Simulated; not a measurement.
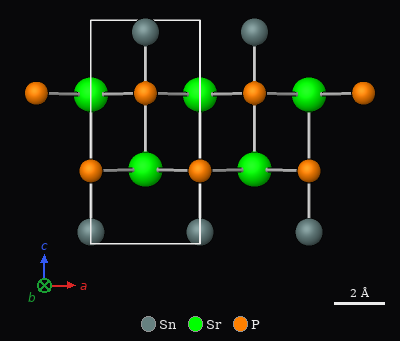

This is the input geometry for a relaxation of crystalline SrSnP (set up in P4/nmm). A ball-and-stick model of the cell of the calculation, repeated 2 × 1 × 1 with one cell outlined, seen along the b axis.

The run lets cell and atoms move.

Computed with an electronic-structure code, Kohn-Sham DFT of a periodic cell, PBEsol, built-in PAW.

The input:
```yaml
crystal:
  lattice:
    - [4.38118796, 0.0, 0.0]
    - [0.0, 4.38118796, 0.0]
    - [0.0, 0.0, 8.9822438]
  atoms:
    - { symbol: Sn, position: [0.0, 0.5, 0.05263076] }
    - { symbol: Sn, position: [0.5, 0.0, 0.94736924] }
    - { symbol: Sr, position: [0.5, 0.0, 0.33253539] }
    - { symbol: Sr, position: [0.0, 0.5, 0.66746461] }
    - { symbol: P, position: [0.5, 0.0, 0.67394336] }
    - { symbol: P, position: [0.0, 0.5, 0.32605664] }
hamiltonian:
  xc: pbesol
  pseudopotentials: { kind: paw }
kpoints:
  mp_grid: { grid: [6, 6, 3] }
scf:
  occupations: { method: fermi_dirac, width: 0.05 }
output:
  forces: true
  stress: true
  eigenvalues: true
relax:
  f_tol: 0.01
  max_steps: 40
  cell: { stress_tol: 0.05 }
```

Launched with:
```bash
dft run input.yaml --threads 2 --pin off --max-ram 5632MiB --backend cpu --events-out ev --progress --plain --runs-dir out
```

**What does the optimiser find from here?**

The largest moves relative to the cell, 0.021 Å, are those of P atoms. Largest moves by element: P 0.021 Å, Sn 0.008 Å, Sr 0.002 Å. Cell: a = b 4.381 → 4.319 Å (−1.4 %), c 8.982 → 8.894 Å (−1.0 %). Volume −3.8 %. Some distances before and after: P–Sr 3.067 → 3.018 Å, P–Sr 3.099 → 3.054 Å, P–Sn 2.456 → 2.460 Å. The space group stays P4/nmm (No. 129). Over 4 accepted moves (5 points after the start) the energy falls by 6.2 meV per atom. The largest force component goes from 0.15 to 0.0096 eV/Å. The pressure goes from −1.50 to 0.00 GPa. The SCF was repeated once at an unchanged geometry on a basis and grid sized afresh for the cell, which shifted the energy by 0.1 meV per atom at most. The run took 15 s on 2 threads of Intel(R) Xeon(R) 6975P-C (Granite Rapids) (shared host), peak memory 0.54 GiB.

Step by step:

| step | E − E(0), meV/atom | largest force component, eV/Å | pressure, GPa | volume, Å³/atom | note |
| --- | --- | --- | --- | --- | --- |
| 0 | 0.00 | 0.1486 | -1.50 | 28.735 |  |
| 1 | -3.60 | 0.1712 | 1.04 | 27.049 |  |
| 2 | -5.75 | 0.0674 | -0.05 | 27.649 |  |
| 3 | -6.26 | 0.0199 | -0.03 | 27.660 |  |
| 4 | -6.28 | 0.0097 | 0.00 | 27.647 |  |
| 5 | -6.16 | 0.0096 | 0.00 | 27.647 | same geometry, new basis |

After the run, drawn alike:

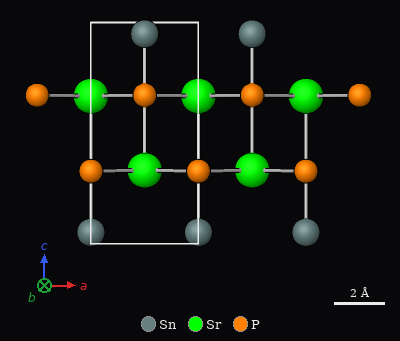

Limits of the set-up: without a dispersion correction the spacing of layers or molecules that only dispersion holds together is unreliable.
